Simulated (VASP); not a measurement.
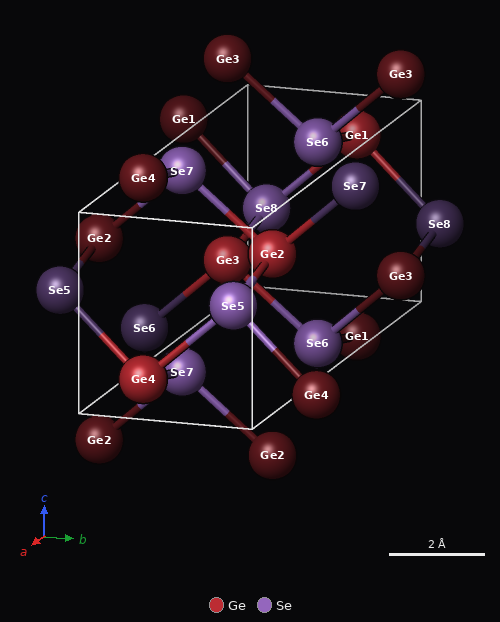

*The structure as given in the input (ball-and-stick view of the cell of the calculation, seen slightly off an axis; neighbours outside the cell are drawn fainter; atoms are numbered from 1 in the order of the input). An atom can appear more than once, as a periodic image.*

## Optical-spectrum calculation, with input and output: GeSe (part 1 of 4)

GeSe (Pnma, 8 atoms in the cell), computed with Kohn-Sham DFT of a periodic cell, PBE, VASP PAW PBE potentials, recommended, no spin polarisation (VASP 6.6.1).

The structure derives from an entry of the Crystallography Open Database.

INCAR
```
SYSTEM = GeSe
PREC = Accurate ; ENCUT = 520
EDIFF = 1E-6 ; ISMEAR = 0
SIGMA = 0.03 ; LREAL = .FALSE.
LASPH = .TRUE. ; NELM = 80
ALGO = Normal ; ISIF = 2
LWAVE = .FALSE. ; LCHARG = .FALSE.
GGA = PE ; LOPTICS = .TRUE.
NBANDS = 72 ; NEDOS = 1000
CSHIFT = 0.1 ; KPAR = 2
```

KPOINTS
```
regular mesh
0
G
  4 8 6
  0 0 0
```

POSCAR
```
GeSe                                    
1.0
   10.9655862498      0.0000000000      0.0000000000
    0.0000000000      3.8827657750      0.0000000000
    0.0000000000     -0.0000000000      4.4200472921
  Ge              Se            
     4     4
Direct
     0.1233927516312001    0.7500000000000000    0.8875163003595742
     0.6233927516312001    0.7500000000000000    0.6124836996404259
     0.3766072483687999    0.2500000000000000    0.3875163003595742
     0.8766072483687999    0.2500000000000000    0.1124836996404258
     0.8548942551904906    0.7500000000000000    0.5018587096336309
     0.3548942551904906    0.7500000000000000    0.9981412903663692
     0.6451057448095094    0.2500000000000000    0.0018587096336308
     0.1451057448095094    0.2500000000000000    0.4981412903663692
```

Hardware: 2 threads of Intel Xeon (Emerald Rapids), 360 GiB of memory available, shared host.

Run as:
```bash
cat potpaw_PBE.64/Ge_d/POTCAR potpaw_PBE.64/Se/POTCAR > POTCAR
mpirun -np 2 vasp_std > vasp.out
```

OSZICAR
```
N       E                     dE             d eps       ncg     rms          rms(c)
DAV:   1     0.948233749413E+03    0.94823E+03   -0.31520E+04 12504   0.233E+03
DAV:   2     0.164092689088E+03   -0.78414E+03   -0.70255E+03  8648   0.828E+02
DAV:   3    -0.192405824734E+02   -0.18333E+03   -0.17517E+03  9496   0.176E+02
DAV:   4    -0.338717848733E+02   -0.14631E+02   -0.14460E+02 10480   0.551E+01
DAV:   5    -0.342251573967E+02   -0.35337E+00   -0.35315E+00  9960   0.986E+00    0.659E+00
DAV:   6    -0.338629261259E+02    0.36223E+00   -0.25221E-01 12040   0.307E+00    0.404E+00
DAV:   7    -0.338561779508E+02    0.67482E-02   -0.24899E-01 10992   0.140E+00    0.123E+00
DAV:   8    -0.338548153928E+02    0.13626E-02   -0.15742E-02 11424   0.884E-01    0.235E-01
DAV:   9    -0.338551301136E+02   -0.31472E-03   -0.31703E-03 11024   0.363E-01    0.925E-02
DAV:  10    -0.338551699508E+02   -0.39837E-04   -0.28792E-04  9904   0.750E-02    0.385E-02
DAV:  11    -0.338552155702E+02   -0.45619E-04   -0.63596E-05 10376   0.411E-02    0.168E-02
DAV:  12    -0.338552137043E+02    0.18659E-05   -0.39870E-06  8984   0.978E-03    0.523E-03
DAV:  13    -0.338552130891E+02    0.61524E-06   -0.81413E-07  6680   0.479E-03
   1 F= -.33855213E+02 E0= -.33855213E+02  d E =-.383653E-12
 imaginary and real dielectric function
```

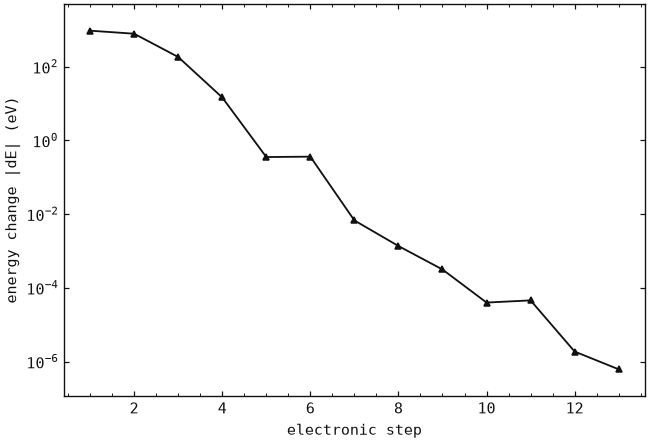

*Convergence of the self-consistent field: energy change |dE| against the electronic step.*

It takes 13 electronic steps.

Parts of OUTCAR
```
SYSTEM = GeSe
   PREC = Accurate
   ENCUT = 520
   EDIFF = 1E-6
   ISMEAR = 0
   LREAL = .FALSE.
   LASPH = .TRUE.
   NELM = 80
   ISIF = 2
   GGA = PE

 ion  position               nearest neighbor table
   1  0.123  0.750  0.888-   6 2.59   8 2.61   8 2.61
   2  0.623  0.750  0.612-   5 2.59   7 2.61   7 2.61
   3  0.377  0.250  0.388-   8 2.59   6 2.61   6 2.61
   4  0.877  0.250  0.112-   7 2.59   5 2.61   5 2.61
   5  0.855  0.750  0.502-   2 2.59   4 2.61   4 2.61
   6  0.355  0.750  0.998-   1 2.59   3 2.61   3 2.61
   7  0.645  0.250  0.002-   4 2.59   2 2.61   2 2.61
   8  0.145  0.250  0.498-   3 2.59   1 2.61   1 2.61

  LATTYP: Found a simple orthorhombic cell.
 ALAT       =     3.8827657750
 B/A-ratio  =     1.1383759795
 C/A-ratio  =     2.8241688748

  Lattice vectors:

 A1 = (   0.0000000000,   3.8827657750,   0.0000000000)
 A2 = (   0.0000000000,   0.0000000000,   4.4200472921)
 A3 = (  10.9655862498,   0.0000000000,   0.0000000000)

Analysis of symmetry for initial positions (statically):
=====================================================================
 Subroutine PRICEL returns:
 Original cell was already a primitive cell.

 Routine SETGRP: Setting up the symmetry group for a
 simple orthorhombic supercell.

 Subroutine GETGRP returns: Found  8 space group operations
 (whereof  2 operations were pure point group operations)
 out of a pool of  8 trial point group operations.

The static configuration has the point symmetry S_2 .
 The point group associated with its full space group is D_2h.

Analysis of symmetry for dynamics (positions and initial velocities):
=====================================================================
 Subroutine PRICEL returns:
 Original cell was already a primitive cell.

 Routine SETGRP: Setting up the symmetry group for a
 simple orthorhombic supercell.

 Subroutine GETGRP returns: Found  8 space group operations
 (whereof  2 operations were pure point group operations)
 out of a pool of  8 trial point group operations.

The dynamic configuration has the point symmetry S_2 .
 The point group associated with its full space group is D_2h.

 Subroutine INISYM returns: Found  8 space group operations
 (whereof  2 operations are pure point group operations),
 and found     1 'primitive' translations

----------------------------------------------------------------------------------------

                                     Primitive cell

  volume of cell :     188.1915

  direct lattice vectors                    reciprocal lattice vectors
    10.965586250  0.000000000  0.000000000     0.091194395  0.000000000  0.000000000
     0.000000000  3.882765775  0.000000000     0.000000000  0.257548371  0.000000000
     0.000000000  0.000000000  4.420047292     0.000000000  0.000000000  0.226241923

  length of vectors
    10.965586250  3.882765775  4.420047292     0.091194395  0.257548371  0.226241923

  position of ions in fractional coordinates (direct lattice)
     0.123392752  0.750000000  0.887516300
     0.623392752  0.750000000  0.612483700
     0.376607248  0.250000000  0.387516300
     0.876607248  0.250000000  0.112483700
     0.854894255  0.750000000  0.501858710
     0.354894255  0.750000000  0.998141290
     0.645105745  0.250000000  0.001858710
     0.145105745  0.250000000  0.498141290

  ion indices of the primitive-cell ions
   primitive index   ion index
                 1           1
                 2           2
                 3           3
                 4           4
                 5           5
                 6           6
                 7           7
                 8           8

----------------------------------------------------------------------------------------

 KPOINTS: regular mesh

Automatic generation of k-mesh.
 Grid dimensions read from file:
 generate k-points for:    4    8    6

 Generating k-lattice:

  Cartesian coordinates                     Fractional coordinates (reciprocal lattice)
     0.022798599  0.000000000  0.000000000     0.250000000  0.000000000  0.000000000
     0.000000000  0.032193546  0.000000000     0.000000000  0.125000000  0.000000000
     0.000000000  0.000000000  0.037706987     0.000000000  0.000000000  0.166666667

  Length of vectors
     0.022798599  0.032193546  0.037706987

  Shift w.r.t. Gamma in fractional coordinates (k-lattice)
     0.000000000  0.000000000  0.000000000

 Subroutine IBZKPT returns following result:
 ===========================================

 Found     60 irreducible k-points:

 Following reciprocal coordinates:
            Coordinates               Weight
  0.000000  0.000000  0.000000      1.000000
  0.250000  0.000000  0.000000      2.000000
  0.500000  0.000000  0.000000      1.000000
  0.000000  0.125000  0.000000      2.000000
  0.250000  0.125000  0.000000      4.000000
  0.500000  0.125000  0.000000      2.000000
  0.000000  0.250000  0.000000      2.000000
  0.250000  0.250000  0.000000      4.000000
  0.500000  0.250000  0.000000      2.000000
  0.000000  0.375000  0.000000      2.000000
  0.250000  0.375000  0.000000      4.000000
  0.500000  0.375000  0.000000      2.000000
  0.000000  0.500000  0.000000      1.000000
  0.250000  0.500000  0.000000      2.000000
  0.500000  0.500000  0.000000      1.000000
  0.000000  0.000000  0.166667      2.000000
  0.250000  0.000000  0.166667      4.000000
  0.500000  0.000000  0.166667      2.000000
  0.000000  0.125000  0.166667      4.000000
  0.250000  0.125000  0.166667      8.000000
  0.500000  0.125000  0.166667      4.000000
  0.000000  0.250000  0.166667      4.000000
  0.250000  0.250000  0.166667      8.000000
  0.500000  0.250000  0.166667      4.000000
 [... further k-points ...]
   k-points           NKPTS =     60   k-points in BZ     NKDIM =     60   number of bands    NBANDS=     72
   number of dos      NEDOS =   1000   number of ions     NIONS =      8
   total plane-waves  NPLWV =  90720
   dimension x,y,z NGX =    84 NGY =   30 NGZ =   36
   dimension x,y,z NGXF=   168 NGYF=   60 NGZF=   72
   ions per type =               4   4
   NGX,Y,Z   is equivalent  to a cutoff of  12.73, 12.84, 13.54 a.u.
   NGXF,Y,Z  is equivalent  to a cutoff of  25.47, 25.69, 27.08 a.u.
 SYSTEM =  GeSe
   PREC   = accura    normal or accurate (medium, high low for compatibility)
   ISTART =      0    job   : 0-new  1-cont  2-samecut
   ICHARG =      2    charge: 1-file 2-atom 10-const
   ISPIN  =      1    spin polarized calculation?
   LNONCOLLINEAR =      F non collinear calculations
   LSORBIT =      F    spin-orbit coupling
   LASPH  =      T    aspherical Exc in radial PAW
   ENCUT  =  520.0 eV  38.22 Ry    6.18 a.u.  20.39  7.22  8.22*2*pi/ulx,y,z
   NELM   =     80;   NELMIN=  2; NELMDL= -5     # of ELM steps
   EDIFF  = 0.1E-05   stopping-criterion for ELM
   LREAL  =      F    real-space projection
   EDIFFG = 0.1E-04   stopping-criterion for IOM
   NSW    =      0    number of steps for IOM
   IBRION =     -1    ionic relax: 0-MD 1-quasi-New 2-CG
   NFREE  =      0    steps in history (QN), initial steepest desc. (CG)
   ISIF   =      2    stress and relaxation
   ISYM   =      2    0-nonsym 1-usesym 2-fastsym
   POTIM  = 0.5000    time-step for ionic-motion
   TEBEG  =    0.0;   TEEND  =   0.0 temperature during run
   PSTRESS=    0.0 pullay stress
   NELECT =      80.0000    total number of electrons
   NUPDOWN=      -1.0000    fix difference up-down
   EMIN   =  10.00;   EMAX   =-10.00  energy-range for DOS
   EFERMI =   0.00;   METHOD = LEGACY
   ISMEAR =     0;   SIGMA  =   0.03  broadening in eV -4-tet -1-fermi 0-gaus
   EFERMI_NEDOS =   21; number of points for ismear=-14 and -15
   IALGO  =     38    algorithm
   IMIX   =      4    mixing-type and parameters
     AMIX     =   0.40;   BMIX     =  1.00
     AMIX_MAG =   1.60;   BMIX_MAG =  1.00
  volume/ion in A,a.u.               =      23.52       158.75
  Fermi-wavevector in a.u.,A,eV,Ry     =   1.230944  2.326146 20.615851  1.515222
  Thomas-Fermi vector in A             =   2.365773
   LORBIT       =      0    0 simple, 1 ext, 2 COOP (PROOUT), +10 PAW based schemes
   GGA     = PE    functional components
   LHFCALC =     F    Hartree Fock is set to
   AEXX    =    0.0000 exact exchange contribution
   IVDW    =     0    specifies the selected vdW correction
   LEPSILON=     F    determine dielectric tensor
   LRPA    =     F    only Hartree local field effects (RPA)
 non-spin polarized calculation
 Gauss-broadening in eV      SIGMA  =   0.03
  energy-cutoff  :      520.00
  volume of cell :      188.19
 maximum number of plane-waves:      5110
 NGX is ok and might be reduce to    84
   NGX = 41   NGY = 15   NGZ = 17

 number of electron      80.0000051 magnetization

 Free energy of the ion-electron system (eV)
  ---------------------------------------------------
  ext. energy  EPLUGINS =         0.00000000
  ---------------------------------------------------
  free energy    TOTEN  =       -33.85521309 eV

  energy without entropy =      -33.85521309  energy(sigma->0) =      -33.85521309

 E-fermi :   4.2734     XC(G=0):  -9.8236     alpha+bet : -9.5756

 val. band max:        4.1394618624   @ k =   0.0000   0.0000   0.3333
 cond. band min:       4.8500883983   @ k =   0.0000   0.0000   0.0000
 fundamental gap:      0.7106265359
 Fermi energy:         4.2734439151

 k-point     1 :       0.0000    0.0000    0.0000
  band No.  band energies     occupation
      1     -20.4416      2.00000
      2     -20.4398      2.00000
      3     -20.4389      2.00000
      4     -20.4378      2.00000
      5     -20.4375      2.00000
      6     -20.4374      2.00000
      7     -20.4364      2.00000
      8     -20.4364      2.00000
      9     -20.4129      2.00000
     10     -20.4128      2.00000
     11     -20.4076      2.00000
     12     -20.4073      2.00000
     13     -20.4068      2.00000
     14     -20.4043      2.00000
     15     -20.3950      2.00000
     16     -20.3924      2.00000
     17     -20.3909      2.00000
     18     -20.3906      2.00000
     19     -20.3880      2.00000
     20     -20.3877      2.00000
     21     -10.2175      2.00000
     22      -9.8392      2.00000
     23      -8.9172      2.00000
     24      -8.3350      2.00000
     25      -3.8533      2.00000
     26      -3.2532      2.00000
     27      -1.7139      2.00000
     28      -1.4244      2.00000
     29      -1.1592      2.00000
     30       0.4636      2.00000
     31       0.6582      2.00000
     32       0.7332      2.00000
     33       0.8182      2.00000
     34       1.2731      2.00000
     35       2.0560      2.00000
     36       2.3129      2.00000
     37       2.7400      2.00000
     38       3.0476      2.00000
     39       3.3021      2.00000
     40       3.9262      2.00000
     41       4.8501      0.00000
     42       6.7887      0.00000
     43       6.8201      0.00000
     44       6.8448      0.00000
     45       7.1587      0.00000
     46       7.5005      0.00000
     47       7.6553      0.00000
     48       8.3103      0.00000
     49       9.0342      0.00000
     50       9.3153      0.00000
     51       9.6929      0.00000
     52       9.9477      0.00000
```

The VASP run behind this (8 atoms in its input) took 5 min of wall time on 2 MPI ranks of Intel Xeon Platinum 8559C (Emerald Rapids). The machine was shared with other jobs, which can slow a run.
